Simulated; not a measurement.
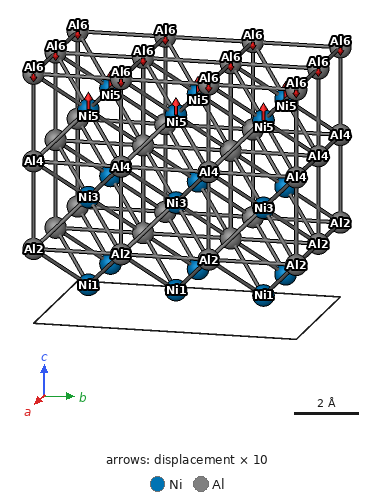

A constrained relaxation of a slab of composition AlNi (cut from the Pm-3m phase). The starting structure is drawn; red arrows show the displacements, 10 times their true length.

Style: ball-and-stick. Shown: the 2 × 3 repeat of the cell, outlined in the plane, without the vacuum, slightly off an axis.

Case: clean slab, lower half held. The slab is the (1 0 0) face of AlNi. 3 atoms are held fixed.

The calculation used DFT PBEsol, scalar-relativistic, plane waves, PAW.

Input
```yaml
crystal:
  lattice:
    - [2.8621655562, 0.0, 0.0]
    - [0.0, 2.8621655562, 0.0]
    - [0.0, 0.0, 24.1554138905]
  atoms:
    - { symbol: Ni, position: [0.5, 0.5, 0.3518879883] }
    - { symbol: Al, position: [0.0, 0.0, 0.411132793] }
    - { symbol: Ni, position: [0.5, 0.5, 0.4703775977] }
    - { symbol: Al, position: [0.0, 0.0, 0.5296224023] }
    - { symbol: Ni, position: [0.5, 0.5, 0.588867207] }
    - { symbol: Al, position: [0.0, 0.0, 0.6481120117] }
basis:
  ecutwfc: 420
kpoints:
  mp_grid: { grid: [10, 10, 1] }
hamiltonian:
  xc: pbesol
scf:
  occupations: { method: gaussian, width: 0.1 }
output:
  forces: true
  eigenvalues: true
  write_density: true
  write_potential: true
  elf: true
  volumetric_format: npy
relax:
  adjacent_minimum: "off"
  f_tol: 0.03
  max_steps: 70
  constraints: [{ sites: [0, 1, 2] }]
efield:
  axis: 3
  dipole_correction: true
  ramp_width: 0.04
```

Run as
```bash
dft run input.yaml --threads 2 --pin off --max-ram 5120MiB --backend cpu --events-out ev --progress --plain --runs-dir out
```

**What happened in the run?**

The largest move is that of Ni5, 0.059 Å along the normal (+c). Largest moves by element: Ni 0.059 Å, Al 0.028 Å. The cell stays as it was. Near-neighbour distances that change, for instance: Ni5–Al6 2.479 → 2.429 Å, Al4–Ni5 2.479 → 2.512 Å, Al4–Al6 2.862 → 2.831 Å. The energy falls by 14.7 meV per cell of the calculation in 3 geometry steps. Largest force component left free by the constraints: 0.37 eV/Å at the start, 0.018 eV/Å at the end.

Limits of the set-up: an element that often carries a moment was run without spin polarisation.

Cost: a run of the PBEsol relaxation behind this (6 atoms in its input) took 55 s of wall time on 2 threads of Arm Neoverse V2, with a peak memory of 0.47 GiB. The host was shared with other jobs. The program was a development build.
